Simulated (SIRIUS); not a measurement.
# ZrS: 7 runs along one coordinate

System: ZrS (Fm-3m, 2 atoms in the cell).
Method: Kohn-Sham DFT of a periodic cell, PBEsol, dojo-sr-pbesol-0.4.1-standard, no spin polarisation (SIRIUS 7.10.0).

The 7 runs differ only in the geometry, by an even scaling of the cell at fixed fractional positions. The structure derives from an entry of the Crystallography Open Database.

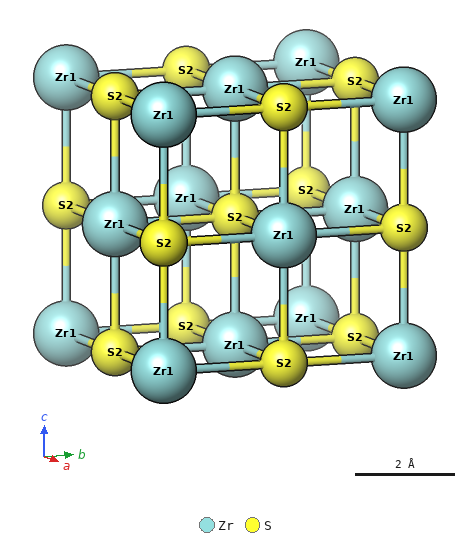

Figure 1. The structure of run 4 (ball-and-stick view of the cell 4 times as large as that of the calculation, set on its symmetry axes, seen slightly off an axis; atoms are numbered from 1 in the order of the input). An atom can appear more than once, as a periodic image.

### Input of run 4
```
{
  "control": {
    "processing_unit": "cpu",
    "verbosity": 2,
    "num_bands_to_print": 16,
    "print_forces": true,
    "print_stress": true
  },
  "parameters": {
    "electronic_structure_method": "pseudopotential",
    "xc_functionals": ["XC_GGA_X_PBE_SOL", "XC_GGA_C_PBE_SOL"],
    "gk_cutoff": 8.2,
    "pw_cutoff": 16.4,
    "ngridk": [9, 9, 9],
    "shiftk": [0, 0, 0],
    "smearing": "fermi_dirac",
    "smearing_width": 0.0018374661,
    "num_bands": 16,
    "num_mag_dims": 0,
    "num_dft_iter": 100,
    "energy_tol": 1e-08,
    "density_tol": 1e-06
  },
  "iterative_solver": {
    "type": "davidson",
    "min_tolerance": 1e-09,
    "tolerance_scale": [0.1, 0.25]
  },
  "mixer": {
    "type": "anderson",
    "beta": 0.7,
    "max_history": 8
  },
  "settings": {
    "tol_ne": 1e-10,
    "pseudo_grid_cutoff": 6.5
  },
  "unit_cell": {
    "lattice_vectors": [
      [0.0, 0.707106781187, 0.707106781187],
      [0.707106781187, 0.0, 0.707106781187],
      [0.707106781187, 0.707106781187, 0.0]
    ],
    "lattice_vectors_scale": 7.0152503259,
    "atom_coordinate_units": "lattice",
    "atom_types": ["Zr", "S"],
    "atom_files": {
      "S": "S.json",
      "Zr": "Zr.json"
    },
    "atoms": {
      "Zr": [
        [0.0, 0.0, 0.0]
      ],
      "S": [
        [0.5, 0.5, 0.5]
      ]
    }
  }
}
```

Command:
```bash
upf_to_json S.upf
upf_to_json Zr.upf
OMP_NUM_THREADS=1 sirius.scf --input=sirius.json --output=out.json --task=0
```

Lattice vectors (Å) and fractional positions of run 4:
```
   0.000000    2.625000    2.625000
   2.625000    0.000000    2.625000
   2.625000    2.625000    0.000000
Zr  0.000000  0.000000  0.000000
S   0.500000  0.500000  0.500000
```

Run 6 has the same physical settings and fractional positions; its lattice vectors (Å) are:
```
   0.000000    2.659543    2.659543
   2.659543    0.000000    2.659543
   2.659543    2.659543    0.000000
```

### Results, with one run withheld

| run | volume per atom (Å³) | free energy per atom, from the lowest run given (meV) | pressure (GPa) |
| --- | --- | --- | --- |
| 1 | 17.003 | 1.21 | 2.14 |
| 2 | 17.364 | 0.00 | −1.03 |
| 3 | 17.726 | 5.54 | −3.85 |
| 4 | 18.088 | 17.11 | −6.37 |
| 5 | 18.450 | 34.05 | −8.61 |
| 6 | 18.811 | ? | ? |
| 7 | 19.173 | 81.75 | −12.38 |

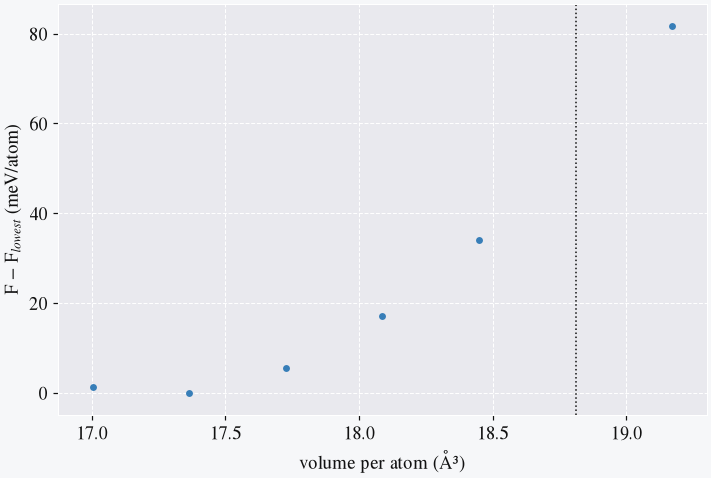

Figure 2. Free energy per atom of the runs given; the dotted line marks run 6.

Fit the runs given and predict run 6.

A cubic polynomial in V^(−2/3) (the Birch–Murnaghan form), fitted to the 6 runs given, misses them by under 0.01 meV per atom. With x = V^(−2/3) − 0.14590 Å⁻², it reads F = 11.823 − 6202.3 x + 7.8331e+05 x² + 1.1997e+06 x³ (meV per atom). At run 6 it gives 55.73 meV per atom, and the run itself gives 55.78. The slope of the fit gives a pressure −dF/dV of −10.60 GPa there, and the run prints −10.61 GPa. The fit has its minimum at 17.244 Å³ per atom, where V d²F/dV² gives 148 GPa: the bulk modulus at this level, since symmetry fixes the shape and the positions.

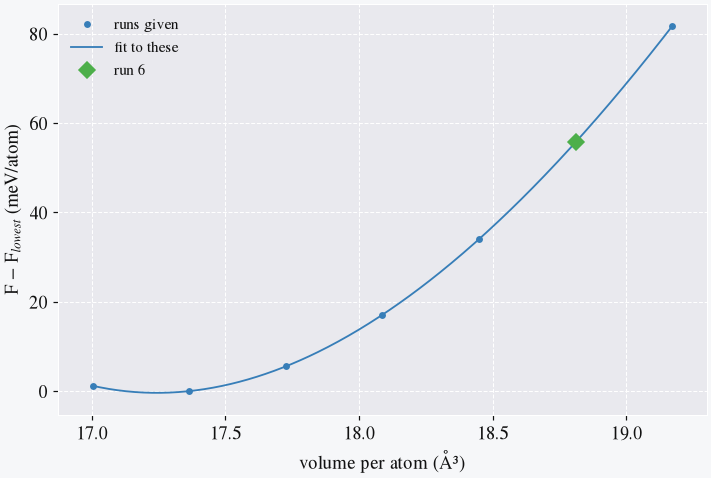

Figure 3. The fit and the withheld run.

### Some lines of the output (run 6)
```
[...]
[find] Total energy                   :     -61.72182678 (Ha),    -123.44365356 (Ry)
[find] Free energy (E-TS)             :     -61.72230054 (Ha),    -123.44460109 (Ry)
[find] Efermi                         :       0.50988986
[find] Total energy                   :     -61.72182699 (Ha),    -123.44365399 (Ry)
[find] Free energy (E-TS)             :     -61.72230085 (Ha),    -123.44460171 (Ry)
[find] Efermi                         :       0.50986845
[find] Total energy                   :     -61.72182710 (Ha),    -123.44365420 (Ry)
[find] Free energy (E-TS)             :     -61.72230094 (Ha),    -123.44460188 (Ry)
[find] Efermi                         :       0.50987219
[find] Free energy (E-TS)             :     -61.72230097 (Ha),    -123.44460193 (Ry)
[find] Efermi                         :       0.50986592
[find] Free energy (E-TS)             :     -61.72230097 (Ha),    -123.44460194 (Ry)
[find] Efermi                         :       0.50986495
[find] Efermi                         :       0.50986504
```

Time and hardware: 7 timed runs behind this (PBEsol single point; inputs of 2 atoms) took 26 to 28 s of wall time each (median 27 s), on one thread of Arm Neoverse V2. The hosts were shared, so the times are rough.
